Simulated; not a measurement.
Si$_{2}$Mo

```
Si Mo
1.0
     3.24676    0.01806   -0.01221
    -0.01806   -3.26792   -0.01617
    -1.59940    1.60514   -3.95795
Si Mo
2 1
Direct
  0.65926 0.65618 0.32858
  0.33949 0.33291 0.66776
  0.00125 0.01091 0.00366
```

Space group P1; changed on purpose from its base cell (all atoms moved at random, sigma 0.02 A a component, cell strained at random, sigma 0.03); not relaxed (largest force 0.4 eV/Å); computed pressure about −6 GPa in this cell; computed without spin polarisation.

Method: DFT PBE, scalar-relativistic, plane waves, PAW.

In a PAW calculation such maps are meaningful between the atoms, not at the nuclei.

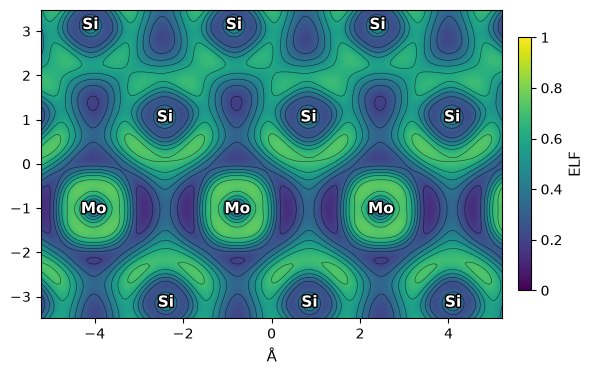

Figure 1. ELF on the (011) plane of the conventional cell.

**What do the fields say about this system?**

The section cuts through Si and Mo sites. Si–Mo (2.63 Å): the ELF peaks at about 0.75 in the valence shell of Si, 0.9 Å from its nucleus, and is about 0.45 at the midpoint. Si–Mo (2.68 Å): the ELF peaks at about 0.70 in the valence shell of Si, 0.9 Å from its nucleus, and is about 0.40 at the midpoint. The features right at Mo lie inside the PAW spheres, where the map follows smoothed inner orbitals and isn't to be read closely.

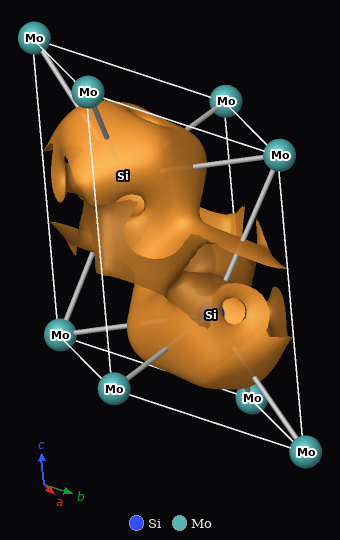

Figure 2. Isosurface of the ELF at 0.55 (orange), seen slightly off an axis. Core shells and regions of very low density are left out. Sticks mark near contacts.

**Describe the localisation domains.**

The surface consists of sheets that run through the cell in two directions, counted in one cell of 3 atoms. Regions shared between cells count once.


Si–Mo (2.60 Å): the ELF peaks at about 0.75 in the valence shell of Si, 0.9 Å from its nucleus, and is about 0.45 at the midpoint. Si–Mo (2.66 Å): the ELF peaks at about 0.75 in the valence shell of Si, 0.9 Å from its nucleus, and is about 0.45 at the midpoint.

**Does the calculation make it a metal, or give it a gap?**

It has no gap at the Fermi level at this level of theory.

The PBE single point behind this (3 atoms in its input) took 82 s (wall time) on one thread of Intel Xeon Platinum 8488C (Sapphire Rapids), with a peak memory of 1.2 GiB. Command: `dft run input.yaml --threads 1 --pin off --max-ram 2560MiB --backend cpu --events-out ev --progress --plain --runs-dir out`. The host was shared, and the program was a development build.
